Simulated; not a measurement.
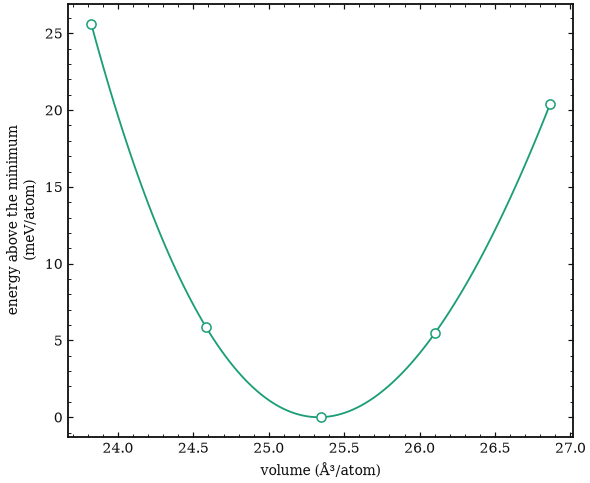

Plotted: energy above the minimum against volume.

Computed with an electronic-structure code: third-order Birch-Murnaghan fit to density functional energies at scaled volumes of the given relaxed cell, shape and atoms relaxed at each volume (as far as symmetry leaves them free); energies count from the fitted minimum; plane waves with PAW datasets, Γ-centred k mesh. Level: PBEsol, no spin polarisation.

### For which of these solids was it computed?
A. Te₂Au, P-3m1 (No. 164)
B. SnO, P4/nmm (No. 129)
C. P, Pm-3m (No. 221)

A, Te₂Au: energy above the minimum from 0.0 meV/atom to 25.6 meV/atom, V0 25.33 Å³/atom, B0 80 GPa. The others give: SnO, energy above the minimum from 0.0 meV/atom to 7.6 meV/atom, V0 17.21 Å³/atom, B0 32.3 GPa; P, energy above the minimum from 0.1 meV/atom to 21.0 meV/atom, V0 14.2 Å³/atom, B0 119 GPa.

For P, limits of the calculation: lies under the reference phase in this functional.

For SnO, limits of the calculation: a crossing between the sampled k points may be missed; pressure derivative unusual.

Time and hardware: 15 of the runs behind this needed 4.8 s to 8.2 min of wall time each (median 90 s), on one thread of various Arm Neoverse and Intel Xeon processors. The hosts were shared with other jobs. The program was a development build.
